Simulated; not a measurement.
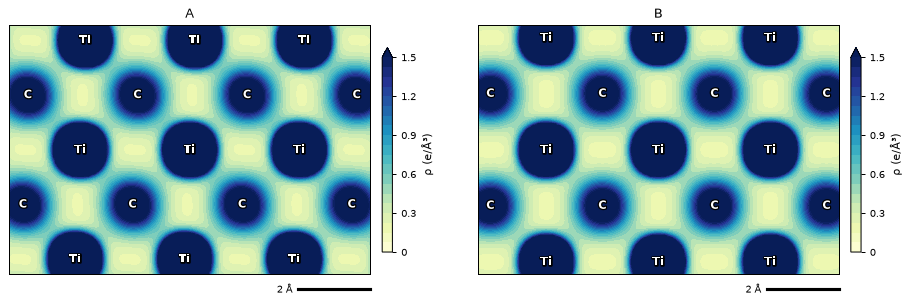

TiC. The valence pseudo-density of two cells that differ in size and shape, on the (011) plane of each (indices in the axes of the calculation cell), at one length scale and on one colour scale: B has 10.6 Å³ an atom and A 9.7.

Computed with DFT r2SCAN, scalar-relativistic, plane waves, PAW.

In a PAW calculation such maps are meaningful between the atoms, not at the nuclei.

The larger cell:

```
Ti C
1.0
     0.00000    2.19646    2.19646
     2.19646    0.00000    2.19646
     2.19646    2.19646    0.00000
Ti C
1 1
Direct
  0.00000 0.00000 0.00000
  0.50000 0.50000 0.50000
```

The smaller cell: a = 3.038 Å, b = 3.038 Å, c = 2.969 Å, α = 60.76°, β = 60.76°, γ = 58.49°.

**What does the compression do to the bonding and the properties?**

From the larger cell to the smaller, the shortest Ti–C contact goes from 2.20 to 2.10 Å, and the density at its midpoint from 0.49 to 0.59 e/Å³; the pressure goes from −11 to 14 GPa.

Time and hardware: of two timed runs behind this (r2SCAN single point; inputs of 2 atoms), the shorter took 18 s of wall time and the longer 33 s, on one thread of Intel Xeon at 2.5 GHz (Skylake/Cascade Lake). The hosts were shared, so the times are rough. The program was a development build.
